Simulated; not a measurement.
**MnNiP: densities and their changes**

Space group P-62m; spin-polarised. Net moment 7.0 μB in the 9-atom cell of the calculation; other magnetic orders weren't tried. The cell comes from a database of computed structures, not from a measurement.

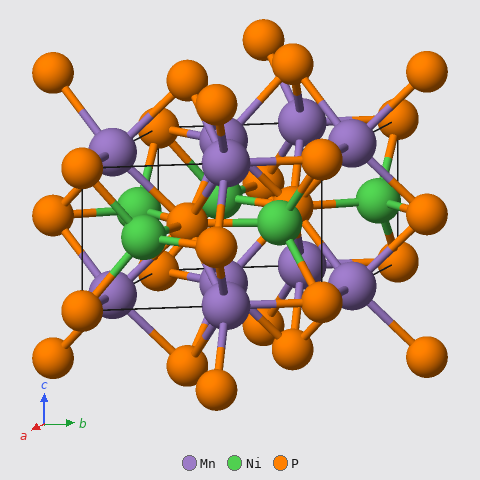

The conventional cell.

Input file:

```
crystal:
  lattice:
    - [5.8540105421, 0.0, 0.0]
    - [-2.9270052711, 5.0697218435, 0.0]
    - [0.0, 0.0, 3.464]
  atoms:
    - { symbol: Mn, position: [0.600394, 0.0, 0.0], spin: 4.0 }
    - { symbol: Mn, position: [0.0, 0.600394, 0.0], spin: 4.0 }
    - { symbol: Mn, position: [0.399606, 0.399606, 0.0], spin: 4.0 }
    - { symbol: Ni, position: [0.25763, 0.0, 0.5] }
    - { symbol: Ni, position: [0.0, 0.25763, 0.5] }
    - { symbol: Ni, position: [0.74237, 0.74237, 0.5] }
    - { symbol: P, position: [0.0, 0.0, 0.0] }
    - { symbol: P, position: [0.33333333, 0.66666667, 0.5] }
    - { symbol: P, position: [0.66666667, 0.33333333, 0.5] }
magnetization:
  spin_polarized: true
basis:
  ecutwfc: 500
  fft_grid_basis: typed
kpoints:
  mp_grid: { grid: [9, 9, 10] }
hamiltonian:
  xc: pbe
  pseudopotentials: { kind: paw }
scf:
  occupations: { method: gaussian, width: 0.05 }
output:
  forces: true
  stress: true
  eigenvalues: true
  bader: true
  write_density: true
  volumetric_format: npy
  populations: true
  elf: true
```

Run with:

```sh
dft run input.yaml --threads 2 --pin off --max-ram 4096MiB --backend cpu --events-out ev --progress --plain --runs-dir out
```

The picture shows the conventional cell (a = 5.85 Å, b = 5.85 Å, c = 3.46 Å, α = 90.00°, β = 90.00°, γ = 120.00°).

Level of theory: DFT PBE, scalar-relativistic, plane waves, PAW.

Core electrons are frozen (PAW), so the maps are meaningful between the atoms, not at the nuclei.

### 1. Bonding charge

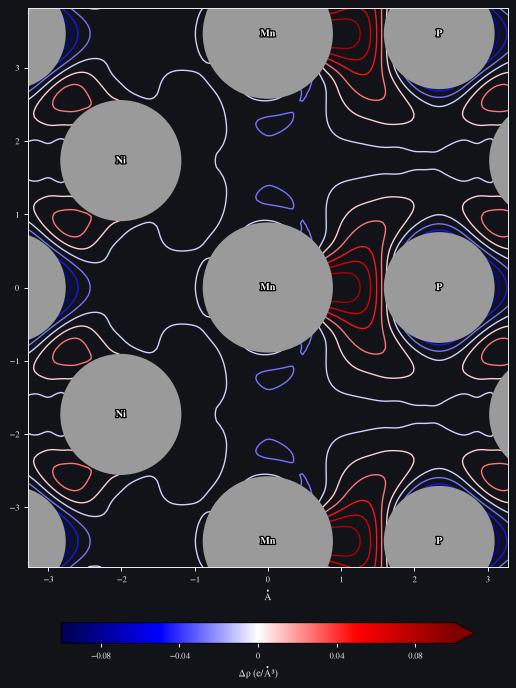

Density of the crystal less the sum of free-atom densities: a map on the (100) plane of the conventional cell, with grey discs over the atomic cores. Cores are masked to 0.9 Å (Mn), 0.8 Å (Ni) and 0.8 Å (P).

What does the deformation density say about the bonding?

Ni–P (2.21 Å): Δρ is +0.08 e/Å³ at the midpoint, where it peaks: a build-up of bond charge. Mn–P (2.34 Å): Δρ is +0.09 e/Å³ at the midpoint. Ni–Ni (2.61 Å): Δρ is −0.012 e/Å³ at the midpoint (this contact isn't in the plane drawn). Mn–Ni (2.65 Å): Δρ is +0.006 e/Å³ at the midpoint. Over the whole cell, outside the masked cores, the largest gain, 0.1 e/Å³, lies 1.1 Å from a manganese nucleus and 1.3 Å from a phosphorus one, and the largest loss lies at the edge of the masked core of P. The rearranged charge, half the integral of |Δρ|, is about 0.12 e an atom. Bader charges: Mn +0.72, Ni −0.01 and P −0.76 to −0.63 e.

### 2. One group of states

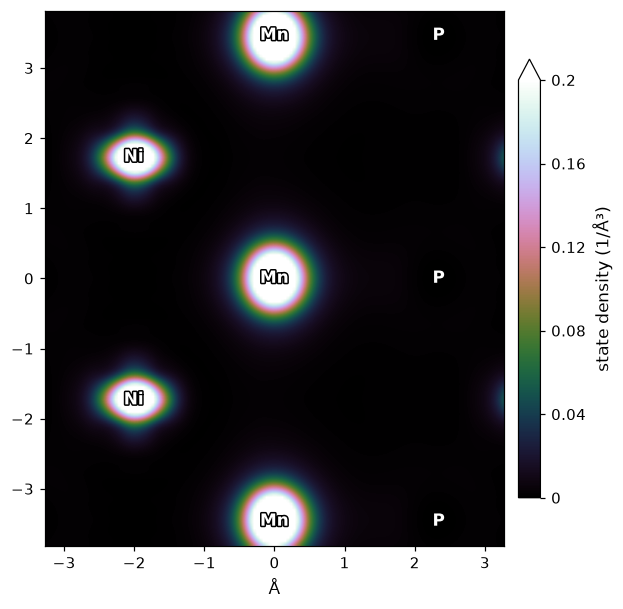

Density of the Kohn–Sham states from −0.25 to +0.25 eV about the Fermi level (the states at the Fermi level), scaled to one electron a cell: a map on the (010) plane of the conventional cell.

What is the character of these states?

Projected on a minimal set of atomic orbitals (Löwdin), they are Mn 3d (65 %) and Ni 3d (25 %). In space (atomic cells sized by Bader volumes) the density divides as Mn about 60 %, Ni about 30 % and P about 10 %. It nearly vanishes midway along the shortest Ni–P contact. Its net spin polarisation is −55 % (up less down). Little of the density lies between the atoms' surroundings.

### 3. Change of volume

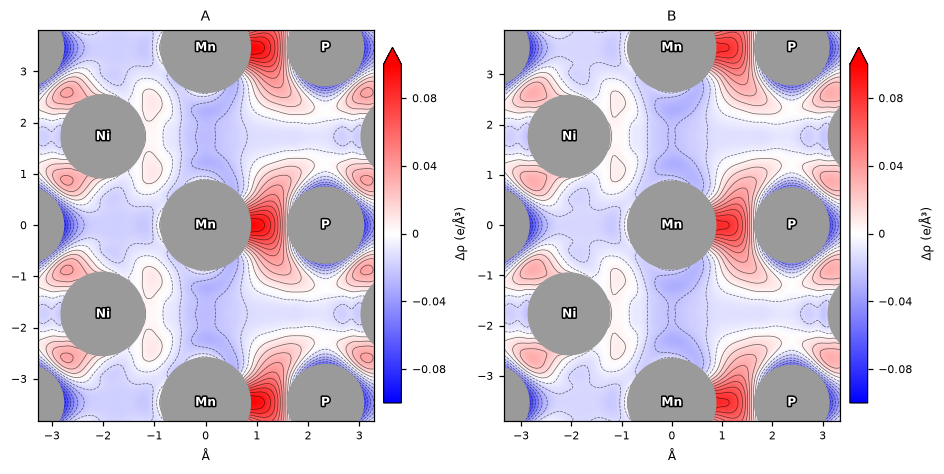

MnNiP: deformation density on the (010) plane of the conventional cell at two volumes, with the same fractional coordinates and one colour scale. Grey discs cover the cores. Panel B has 106 % of the volume of panel A.

What changes between the database cell and the scaled one?

From A to B, Ni–P goes from 2.21 to 2.25 Å, and Δρ at its midpoint from +0.083 to +0.076 e/Å³. From A to B, Mn–P goes from 2.34 to 2.39 Å, and Δρ at its midpoint from +0.09 to +0.08 e/Å³. The pressure is −0.2 GPa in A and −8.6 GPa in B. Bader charges in A: Mn +0.72, Ni −0.01 and P −0.76 to −0.63 e; in B: Mn +0.75, Ni +0.01 and P −0.81 to −0.68 e. The rearranged charge is 0.12 e an atom in A and 0.12 e in B. The net moment is 7.01 μB a cell in A and 7.69 μB in B.

### 4. Putting it together

Charge passes from Mn (Pauling electronegativity 1.55, the largest loss an atom) to P (2.19, the largest gain), the direction that the scale predicts; the Bader charges fall short of whole formal charges, as they usually do. The two pressures give a mean stiffness −ΔP/Δln V of about 145 GPa over this range, with the atoms held at their fractional positions.

Time and hardware: 3 timed runs behind this (inputs of 9 atoms) took 3.3 to 6.3 min of wall time each, on 2 threads of Arm Neoverse N1. The hosts were shared, so the times are rough. The program was a development build.
